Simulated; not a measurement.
A series of calculations on LaGe

**1. Relaxation**

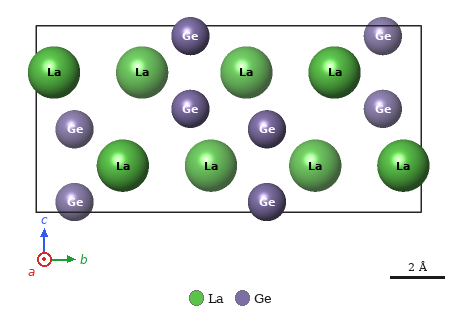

This is the input geometry for a relaxation of solid LaGe (built on the LaGe-type type). Style: spheres-only. Shown: the conventional cell (2 times the calculation's cell), along the a axis. Lengths and directions refer to the drawn axes.

Case: volume × 1.070.

The calculation used an electronic-structure code, DFT PBE, scalar-relativistic, plane waves, PAW.

Input file:
```yaml
crystal:
  lattice:
    - [2.3404820564, -7.1433989029, 0.0]
    - [2.3404820564, 7.1433989029, 0.0]
    - [0.0, 0.0, 6.916549934]
  atoms:
    - { symbol: La, position: [0.9539382563, 0.0460617437, 0.75] }
    - { symbol: La, position: [0.0460617437, 0.9539382563, 0.25] }
    - { symbol: La, position: [0.7750698213, 0.2249301787, 0.25] }
    - { symbol: La, position: [0.2249301787, 0.7750698213, 0.75] }
    - { symbol: Ge, position: [0.5994344911, 0.4005655089, 0.5548221298] }
    - { symbol: Ge, position: [0.4005655089, 0.5994344911, 0.0548221298] }
    - { symbol: Ge, position: [0.4005655089, 0.5994344911, 0.4451778702] }
    - { symbol: Ge, position: [0.5994344911, 0.4005655089, 0.9451778702] }
basis:
  ecutwfc: 420
  ecutrho_ratio: 4
kpoints:
  mp_grid: { grid: [8, 8, 4] }
hamiltonian:
  xc: pbe
scf:
  occupations: { method: gaussian, width: 0.05 }
output:
  forces: true
  stress: true
  eigenvalues: true
relax:
  f_tol: 0.01
  max_steps: 40
  cell: { stress_tol: 0.1, fix: [volume] }
```

Command:
```bash
dft run input.yaml --threads 4 --pin off --max-ram 8192MiB --backend cpu --events-out ev --progress --plain --runs-dir out
```

> Where does the relaxation end?

Over 3 accepted moves (4 points after the start) the energy falls by 0.3 meV per atom. The largest force component goes from 0.05 to 0.0081 eV/Å. The pressure goes from −3.70 to −3.59 GPa. The SCF was repeated once at an unchanged geometry on a basis and grid sized afresh for the cell, which shifted the energy by less than 0.05 meV per atom at most. The largest moves relative to the cell, 0.016 Å, are those of Ge5, Ge6, Ge7 and Ge8. Ge5 goes along [0 −1 1]. By element the largest moves are Ge 0.016 Å, La 0.014 Å. The drawn cell changes at constant volume: a 4.681 → 4.658 Å (−0.5 %), b 14.287 → 14.383 Å (+0.7 %), c 6.917 → 6.904 Å (−0.2 %). Among the contacts that change: Ge5–Ge8 2.700 → 2.684 Å, La3–Ge6 3.243 → 3.229 Å. The space group stays Cmcm (No. 63). Cost: 69 s on 4 threads of Intel(R) Xeon(R) Platinum 8488C (Sapphire Rapids), on a shared host, peak memory 1.2 GiB.

Step by step:

```csv
step,"E − E(0), meV/atom","largest force component, eV/Å","pressure, GPa",note
0,0.00,0.0503,-3.70,
1,-0.18,0.0286,-3.61,
2,-0.28,0.0158,-3.60,
3,-0.34,0.0081,-3.59,
4,-0.34,0.0081,-3.59,"same geometry, new basis"
```

**2. Relaxation**

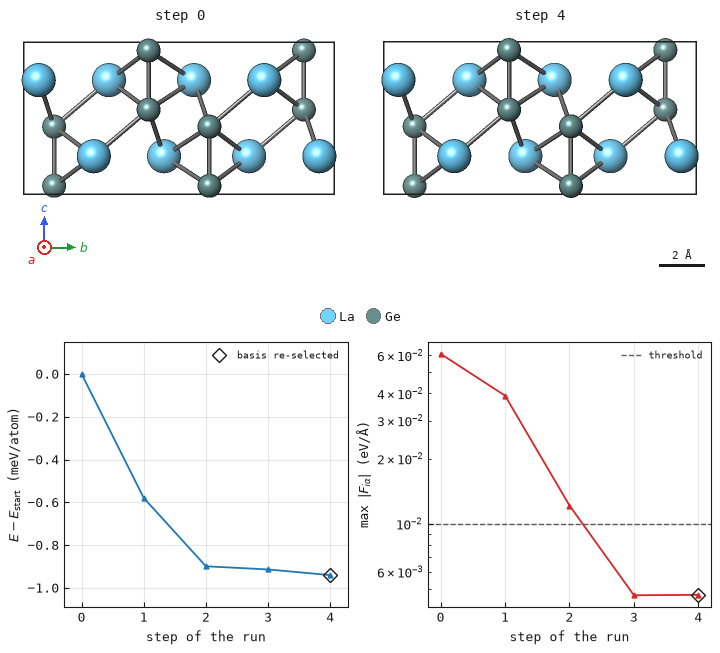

First and last geometry of a relaxation of solid LaGe (built on the LaGe-type type), with the history of the run. The picture is a ball-and-stick view of the conventional cell (2 times the calculation's cell), seen along the a axis. Lengths and directions refer to the drawn axes.

Computed with an electronic-structure code, DFT PBE, scalar-relativistic, plane waves, PAW. Settings: plane-wave cutoff 420 eV; k-point mesh 8 × 8 × 4; occupations gaussian; smearing width 0.05 eV; no spin polarisation; cell and atoms relaxed; force threshold 0.01 eV/Å; at most 60 steps.

**Read the history and describe the run.**

It converged. Over 3 accepted moves (4 points after the start) the energy falls by 0.9 meV per atom. The largest force component goes from 0.061 to 0.0047 eV/Å. Pressure: 0.67 GPa at the start and 0.00 GPa at the end. At 1 point the geometry stayed and the basis and grid were re-selected for the new cell (energy shift of less than 0.05 meV per atom at most each time). The largest moves relative to the cell, 0.017 Å, are those of La atoms. Largest moves by element: La 0.017 Å, Ge 0.016 Å. The drawn cell changes as follows: a 4.574 → 4.587 Å (+0.3 %), b 13.812 → 13.898 Å (+0.6 %), c 6.767 → 6.781 Å (+0.2 %); the volume changes by +1.1 %. Some distances before and after: Ge–Ge 2.630 → 2.650 Å, Ge–La 3.322 → 3.336 Å, Ge–La 3.159 → 3.170 Å, Ge–La 3.173 → 3.182 Å. The space group stays Cmcm (No. 63). The run took 62 s on 4 threads of Intel(R) Xeon(R) Platinum 8488C (Sapphire Rapids), on a shared host, peak memory 1.2 GiB.

**3. A change**

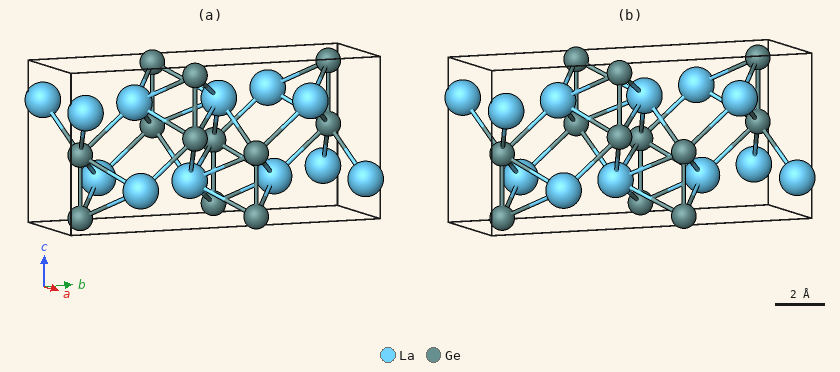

Left: a crystal of LaGe (built on the LaGe-type type). Right: the same structure after one change, at the same scale. Style: ball-and-stick. Shown: the conventional cell (2 times the calculation's cell), slightly off an axis. Lengths and directions refer to the drawn axes.

Computed with an electronic-structure code, DFT PBE, scalar-relativistic, plane waves, PAW. Set-up: plane-wave cutoff 420 eV; k-point mesh 8 × 8 × 4; occupations gaussian; smearing width 0.05 eV; no spin polarisation.

What was changed?

The volume is changed by +7.0 %. The cell's shape and the atoms are relaxed at that volume.

And its effect?

It costs 22.5 meV per atom. Pressure: 0.0 GPa before, −3.6 GPa after. Cell: a 4.587 → 4.658 Å (+1.5 %), b 13.898 → 14.383 Å (+3.5 %), c 6.781 → 6.904 Å (+1.8 %). Volume +7.0 %. The largest moves relative to the cell, 0.028 Å, are those of La atoms. By element the largest moves are La 0.028 Å, Ge 0.024 Å. Some distances before and after: Ge–La 3.194 → 3.281 Å, Ge–La 3.336 → 3.407 Å, Ge–La 3.176 → 3.229 to 3.242 Å, Ge–Ge 2.650 → 2.684 Å. The space group stays Cmcm (No. 63).
